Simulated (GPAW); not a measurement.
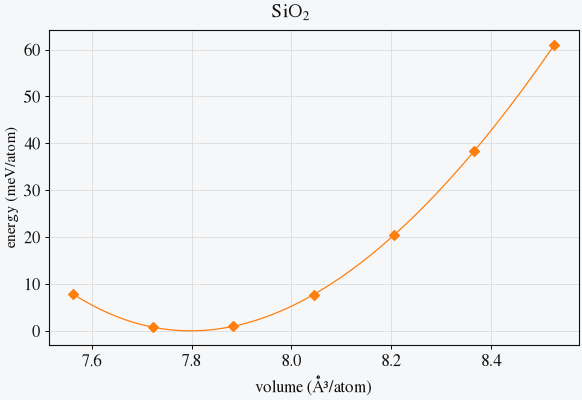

The picture above shows the energy against volume for SiO₂, space group P4_2/mnm (No. 136).

Structure:
```
CELL_PARAMETERS angstrom
4.23317 0.00000 0.00000
0.00000 4.23317 0.00000
0.00000 0.00000 2.69349
ATOMIC_POSITIONS crystal
Si 0.00000 0.00000 0.00000
Si 0.50000 0.50000 0.50000
O 0.80684 0.19316 0.50000
O 0.30684 0.30684 0.00000
O 0.19316 0.80684 0.50000
O 0.69316 0.69316 0.00000
```

Method: PAW DFT in plane waves, on a grid or in atomic orbitals, no spin polarisation; energies at scaled volumes of the given cell, shape and fractions fixed, counted from the fit's minimum, third-order Birch-Murnaghan fit (GPAW 26.7.0). Level: LDA.

- k mesh: 5×5×8
- occupations: Fermi–Dirac
- smearing width: 0.05 eV
- potentials: GPAW PAW data sets (gpaw data 1.2.1)
- wave cutoff: 800 eV
- program settings: basis pw

This calculation gives: equilibrium volume 7.80 Å³/atom and bulk modulus 336 GPa.

Now the level changes from LDA to PBE. How do these quantities change?

The equilibrium volume rises from 7.80 to 8.14 Å³/atom (+4.4 %) and the bulk modulus falls from 336 to 298 GPa (−11 %). As usual, the local density approximation binds more tightly than this gradient-corrected functional.

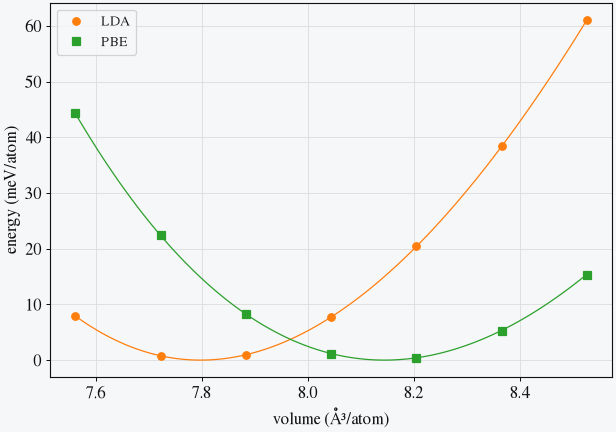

The two results together.

For both, limits of the calculation: the atomic fractions, and in a volume scan the shape, are frozen while scaling, which makes layered, chain and framework solids too stiff.

V0 and the bulk modulus come from third-order Birch–Murnaghan fits.

Wall-clock times with 6 atoms in the input: PBE equation of state, 3.9 min on one thread of Intel Xeon 6975P-C (Granite Rapids); LDA equation of state, 6.2 min on one thread of Intel Xeon Platinum 8488C (Sapphire Rapids). The times give a sense of scale, and aren't a controlled comparison. The hosts were shared with other jobs.
